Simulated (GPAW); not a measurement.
Single-point calculation, with input and output: ZnInGaO4

ZnInGaO4 (7 atoms in the cell), computed with GLLB-SC model potential, plane waves, PAW (GPAW 26.7.0).

The structure derives from a Materials Project entry. The run did not end well. The geometry comes from this level: r2SCAN. Figures and captions count atoms from 1; the log counts them from 0 in places.

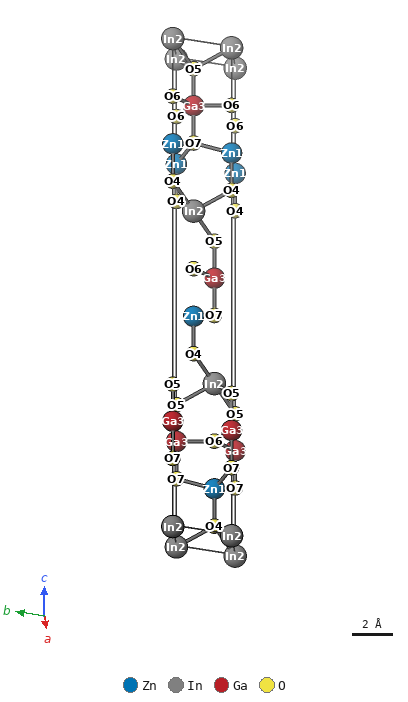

Fig. 1: The structure as given in the input (ball-and-stick view of the cell 3 times as large as that of the calculation, set on its symmetry axes, seen at an oblique angle; atoms are numbered from 1 in the order of the input).

Input:
```python
import json
from ase import Atoms
from gpaw import GPAW, PW, FermiDirac

atoms = Atoms(['Zn', 'In', 'Ga', 'O', 'O', 'O', 'O'],
              cell=[[1.655243, 0.955655, 8.588084], [-1.655243, 0.955655, 8.588084], [-0.0, -1.91131, 8.588084]],
              scaled_positions=[[0.218747, 0.218747, 0.218747], [0.003075, 0.003075, 0.003075], [0.787101, 0.787101, 0.787101], [0.295202, 0.295202, 0.295202], [0.711372, 0.711372, 0.711372], [0.121022, 0.121022, 0.121022], [0.863483, 0.863483, 0.863483]],
              pbc=True)
calc = GPAW(mode=PW(400), xc='GLLBSC', kpts={'size': (6, 6, 6), 'gamma': True},
            occupations=FermiDirac(0.02), maxiter=100, legacy_gpaw=True, txt='gpaw.txt')
atoms.calc = calc
res = {'energy': atoms.get_potential_energy(force_consistent=True)}
res['electrons'] = calc.get_number_of_electrons()
res['k'] = calc.get_ibz_k_points().tolist()
res['levels'] = [calc.get_eigenvalues(kpt=i).tolist() for i in range(len(res['k']))]
points = [[0.0, 0.0, 0.0], [-0.5, -0.5, -0.5], [-0.5, -0.174922, -0.825078], [-0.174922, 0.174922, -0.5], [0.0, 0.0, -0.5], [0.0, 0.337461, -0.337461], [-0.337461, 0.0, -0.662539], [-0.5, 0.0, -0.5]]
bands = calc.fixed_density(kpts=points, symmetry='off', nbands=round(res['electrons']) // 2 + 6, convergence={'bands': -2}, txt='bands.txt')
res['points'] = [bands.get_eigenvalues(kpt=i).tolist() for i in range(len(points))]
homo, lumo = bands.get_homo_lumo()
potential = calc.hamiltonian.xc.response.calculate_discontinuity_potential(homo, lumo)
res['discontinuity'] = bands.hamiltonian.xc.response.calculate_discontinuity(potential)
json.dump(res, open('results.json', 'w'))
print('free energy (eV):', round(res['energy'], 5))
```

Hardware: 1 thread of Arm Neoverse N1, 98 GiB of memory available, shared host.

Run as:
```bash
python run.py
```

Log:
```
___ ___ ___ _ _ _
 |   |   |_  | | | |
 | | | | | . | | | |
 |__ |  _|___|_____|  26.7.0
 |___|_|

OpenMP: False

Versions:

Paths:

Git-hashes:

OMP_NUM_THREADS: 1

Input parameters:
  kpts: {gamma: True,
         size: (6, 6, 6)}
  maxiter: 100
  mode: {ecut: 400.0,
         name: pw}
  occupations: {fixmagmom: False,
                name: fermi-dirac,
                width: 0.02}
  xc: GLLBSC

System changes: positions, numbers, cell, pbc, initial_charges, initial_magmoms

Initialize ...

species:
  Zn:
    name:    Zinc
    id:
    Z:       30.0
    valence: 12
    core:    18
    charge:  0.0  # [|e|]
    compensation charges:
      type: gauss
      rc: 0.37  # [Å]
      lmax: 2
    cutoffs:
      filter: 2.14  # [Å]
      core: 2.23  # [Å]
    projectors
    | kind |    occ | energy [eV] | rcut [Å] |
    |------|--------|-------------|----------|
    |   4s |  2.000 |      -8.797 |    1.286 |
    |   4p |  0.000 |      -3.452 |    1.270 |
    |   3d | 10.000 |     -13.837 |    1.180 |
    |    s |        |      18.415 |    1.286 |
    |    p |        |      23.759 |    1.270 |
    |    d |        |      13.374 |    1.180 |

    Using partial waves for Zn as LCAO basis

  In:
    name:    Indium
    id:
    Z:       49.0
    valence: 13
    core:    36
    charge:  0.0  # [|e|]
    compensation charges:
      type: gauss
      rc: 0.36  # [Å]
      lmax: 2
    cutoffs:
      filter: 2.09  # [Å]
      core: 2.48  # [Å]
    projectors
    | kind |    occ | energy [eV] | rcut [Å] |
    |------|--------|-------------|----------|
    |   5s |  2.000 |      -8.515 |    1.185 |
    |   5p |  1.000 |      -2.998 |    1.244 |
    |   4d | 10.000 |     -19.723 |    1.148 |
    |    s |        |      18.697 |    1.185 |
    |    p |        |      24.213 |    1.244 |
    |    d |        |       7.489 |    1.148 |

    Using partial waves for In as LCAO basis

  Ga:
    name:    Gallium
    id:
    Z:       31.0
    valence: 3
    core:    28
    charge:  0.0  # [|e|]
    compensation charges:
      type: gauss
      rc: 0.37  # [Å]
      lmax: 2
    cutoffs:
      filter: 2.06  # [Å]
      core: 4.02  # [Å]
    projectors
    | kind |    occ | energy [eV] | rcut [Å] |
    |------|--------|-------------|----------|
    |   4s |  2.000 |      -9.380 |    1.164 |
    |   4p |  1.000 |      -3.146 |    1.164 |
    |    s |        |      17.831 |    1.164 |
    |    p |        |      24.065 |    1.164 |
    |    d |        |       0.000 |    1.164 |

    Using partial waves for Ga as LCAO basis

  O:
    name:    Oxygen
    id:
    Z:       8.0
    valence: 6
    core:    2
    charge:  0.0  # [|e|]
    compensation charges:
      type: gauss
      rc: 0.21  # [Å]
      lmax: 2
    cutoffs:
      filter: 1.17  # [Å]
      core: 0.83  # [Å]
    projectors
    | kind |    occ | energy [eV] | rcut [Å] |
    |------|--------|-------------|----------|
    |   2s |  2.000 |     -28.986 |    0.688 |
    |   2p |  4.000 |     -13.358 |    0.598 |
    |    s |        |      -1.774 |    0.688 |
    |    p |        |      13.853 |    0.598 |
    |    d |        |       0.000 |    0.619 |

    Using partial waves for O as LCAO basis

Reference energy: -269702.904478  # eV

Spin-paired calculation

Convergence criteria:
 Maximum [total energy] change in last 3 cyles: 0.0005 eV / valence electron
 Maximum integral of absolute [dens]ity change: 0.0001 electrons / valence electron
 Maximum integral of absolute [eigenst]ate change: 4e-08 eV^2 / valence electron
 Maximum number of scf [iter]ations: 100
 (Square brackets indicate name in SCF output, whereas a 'c' in
 the SCF output indicates the quantity has converged.)

Symmetries present (total): 2

  ( 1  0  0)  ( 0  1  0)
  ( 0  1  0)  ( 1  0  0)
  ( 0  0  1)  ( 0  0  1)

216 k-points: 6 x 6 x 6 Monkhorst-Pack grid + [1/12,1/12,1/12]
68 k-points in the irreducible part of the Brillouin zone
       k-points in crystal coordinates                weights
   0:     0.00000000    0.00000000    0.00000000          1/216
   1:     0.00000000    0.00000000    0.16666667          2/216
   2:     0.00000000    0.00000000    0.33333333          2/216
   3:     0.00000000    0.00000000    0.50000000          1/216
   4:     0.16666667   -0.16666667    0.00000000          2/216
   5:     0.16666667   -0.16666667    0.16666667          4/216
   6:     0.16666667   -0.16666667    0.33333333          4/216
   7:     0.16666667   -0.16666667    0.50000000          2/216
   8:     0.16666667    0.00000000   -0.33333333          4/216
   9:     0.16666667    0.00000000   -0.16666667          4/216
          ...
  67:     0.50000000    0.50000000    0.50000000          1/216

Wave functions: Plane wave expansion
  Cutoff energy: 400.000 eV
  Number of coefficients (min, max): 1466, 1516
  Pulay-stress correction: 0.000000 eV/Ang^3 (de/decut=0.000000)
  Using FFTW library
  ScaLapack parameters: grid=1x1, blocksize=None
  Wavefunction extrapolation:
    Improved wavefunction reuse through dual PAW basis

Occupation numbers: Fermi-Dirac:
  width: 0.0200  # eV

Eigensolver
   Davidson(niter=2)

Densities:
  Coarse grid: 42*42*42 grid
  Fine grid: 84*84*84 grid
  Total Charge: 0.000000

Density mixing:
  Method: separate
  Backend: msr1
  Linear mixing parameter: 0.05
  old densities: 10
  Width of damping distribution: 1.1
  Damping of long wavelength oscillations: 20

Hamiltonian:
  XC and Coulomb potentials evaluated on a 84*84*84 grid
  Using the GLLBSC Exchange-Correlation functional
  External potential:
    NoExternalPotential

XC parameters: GLLBSC functional being used consists of
  -----------------------------------------------------------------------
  | Weight | Module     | Description                                   |
  -----------------------------------------------------------------------
  |  1.000 | SCREENING  | GGA_X_PBE_SOL with 2 nearest neighbor stencil |
  |  1.000 | RESPONSE   | eps=0.0500 eV                                 |
  |  1.000 | XC         | GGA_C_PBE_SOL with 2 nearest neighbor stencil |
  -----------------------------------------------------------------------

Memory estimate:
  Process memory now: 142.66 MiB
  Calculator: 128.24 MiB
    Density: 28.76 MiB
      Arrays: 14.70 MiB
      Localized functions: 2.76 MiB
      Mixer: 11.30 MiB
    Hamiltonian: 9.69 MiB
      Arrays: 9.61 MiB
      XC: 0.00 MiB
      Poisson: 0.00 MiB
      vbar: 0.08 MiB
    Wavefunctions: 89.79 MiB
      Arrays psit_nG: 56.63 MiB
      Eigensolver: 1.15 MiB
      Projections: 3.77 MiB
      Projectors: 23.84 MiB
      PW-descriptor: 4.40 MiB

Total number of cores used: 1

Number of atoms: 7
Number of atomic orbitals: 38
Number of bands in calculation: 36
Number of valence electrons: 52
Bands to converge: occupied

... initialized

Initializing position-dependent things.

Density initialized from atomic densities
Creating initial wave functions:
  36 bands from LCAO basis set

       O

       Ga

       O

       O

       Zn

       O

       In

Atomic positions and initial magnetic moments

Positions:
   0 Zn    -0.000000    0.000000    5.635853    ( 0.0000,  0.0000,  0.0000)
   1 In    -0.000000    0.000000    0.079225    ( 0.0000,  0.0000,  0.0000)
   2 Ga     0.000000   -0.000000   20.279069    ( 0.0000,  0.0000,  0.0000)
   3 O      0.000000   -0.000000    7.605659    ( 0.0000,  0.0000,  0.0000)
   4 O     -0.000000   -0.000000   18.327967    ( 0.0000,  0.0000,  0.0000)
   5 O      0.000000   -0.000000    3.118041    ( 0.0000,  0.0000,  0.0000)
   6 O     -0.000000   -0.000000   22.246994    ( 0.0000,  0.0000,  0.0000)

Unit cell:
           periodic     x           y           z      points  spacing
  1. axis:    yes    1.655243    0.955655    8.588084    42     0.0678
  2. axis:    yes   -1.655243    0.955655    8.588084    42     0.0678
  3. axis:    yes   -0.000000   -1.911310    8.588084    42     0.0678

  Lengths:   8.798198   8.798198   8.798198
  Angles:   21.687850  21.687850  21.687850

Effective grid spacing dv^(1/3) = 0.1032

iter:   1   -47.503700
iter:   2   -42.642811   -0.93  -0.83
```

What the run reported:

| quantity | value |
| --- | --- |
| outcome | stopped at the time limit |
| space group (tolerance 0.01 Å) | R3m (160) |
| wall time | 4 min |
| peak memory | 0.45 GiB |

Diagnosis:

The run was cut off by its time limit, so the output is incomplete.
